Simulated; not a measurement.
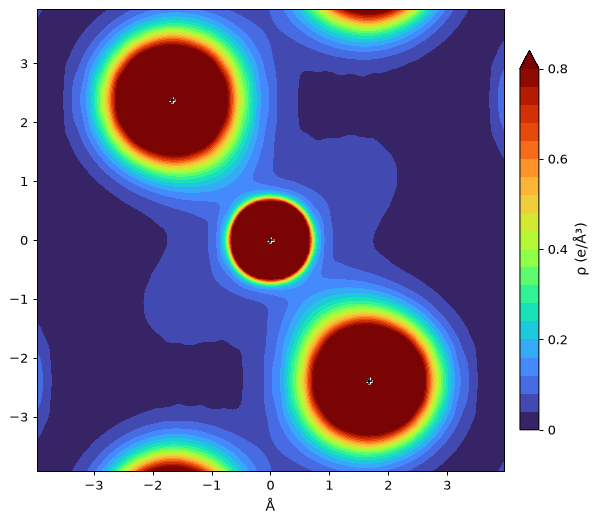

The valence pseudo-density on a plane through atoms (crosses mark nuclei in the plane).

These are results of an electronic-structure code, DFT PBEsol, scalar-relativistic, plane waves, PAW, not measurements.

Candidates:
A. SO2, a = 6.18 Å, b = 6.00 Å, c = 6.47 Å, α = 90.00°, β = 90.00°, γ = 90.00°. Space group Aea2; changed on purpose from its base cell (volume × 1.06, shape and atoms relaxed).
B. YMn2, a = 7.05 Å, b = 7.05 Å, c = 7.05 Å, α = 90.00°, β = 90.00°, γ = 90.00°. Space group Fd-3m; changed on purpose from its base cell (volume × 0.97); computed pressure about 5 GPa in this cell; spin-polarised.
C. MgI2, a = 4.13 Å, b = 4.13 Å, c = 7.24 Å, α = 90.00°, β = 90.00°, γ = 120.00°. Space group P-3m1; changed on purpose from its base cell (strain along c alone, the other axes held, atoms relaxed: +3.0 %).

Q: Which candidate gave the map?

A: Candidate C: MgI2 on the (110) plane of the conventional cell, which holds Mg and I. Mg–I (2.91 Å): the density is about 0.26 e/Å³ at the midpoint.

Wall times: PBEsol relaxation (3 atoms), 13 s on one thread of Arm Neoverse V2; PBEsol single point (6 atoms), 62 s on one thread of Arm Neoverse V1; PBEsol fixed-volume relaxation (6 atoms), 85 s on one thread of Arm Neoverse V1. This isn't a like-for-like benchmark. The hosts were shared with other jobs. The program was a development build.
